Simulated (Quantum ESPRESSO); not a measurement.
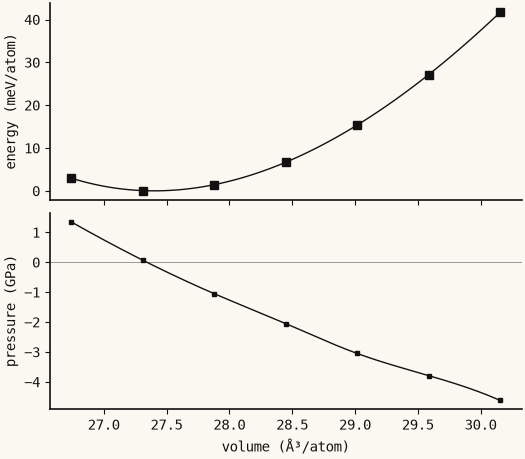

Caption: Energy and pressure against volume for TmSb, space group Fm-3m (No. 225).

A third-order Birch–Murnaghan fit gives V0 = 27.40 Å³/atom, B0 = 57.2 GPa and B′ = 4.3. The energy is 2.97 meV/atom at volume 26.74 Å³/atom and 41.69 meV/atom at 30.15 Å³/atom; the lowest computed point is at volume 27.31 Å³/atom (0.05 meV/atom), in a single well. The pressure falls from 1.35 GPa at volume 26.74 Å³/atom to −4.62 GPa at 30.15 Å³/atom, and changes sign near 27.35 Å³/atom.

Computed with Quantum ESPRESSO 7.5: plane-wave DFT, collinear spins; energies at scaled volumes of the given cell, shape and fractions fixed, counted from the fit's minimum, third-order Birch-Murnaghan fit. Level: LDA, collinear spin.

k mesh 8×8×8; occupations Fermi–Dirac; smearing width 0.05 eV; potentials SSSP 1.3 efficiency PBE; wave cutoff 748.3 eV; density cutoff 5987 eV.

Structure:
```cif
data_structure
_symmetry_space_group_name_H-M 'P 1'
_symmetry_Int_Tables_number 1
_cell_length_a 4.3172
_cell_length_b 4.3172
_cell_length_c 4.3172
_cell_angle_alpha 60.000
_cell_angle_beta 60.000
_cell_angle_gamma 60.000
_cell_volume 56.90
loop_
_atom_site_label
_atom_site_type_symbol
_atom_site_fract_x
_atom_site_fract_y
_atom_site_fract_z
_atom_site_occupancy
Tm1 Tm 0.50000 0.50000 0.50000 1
Sb1 Sb 0.00000 0.00000 0.00000 1
```

Limits of the calculation: may lie on a higher state; potentials made for another functional.

Timing: the LDA equation of state behind this (2 atoms in its input) took 38 min of wall time on one thread of Intel Xeon Platinum 8488C (Sapphire Rapids). Command: `OMP_NUM_THREADS=1 pw.x -in pw.in > pw.out`. The host was shared with other jobs, which can slow a run.
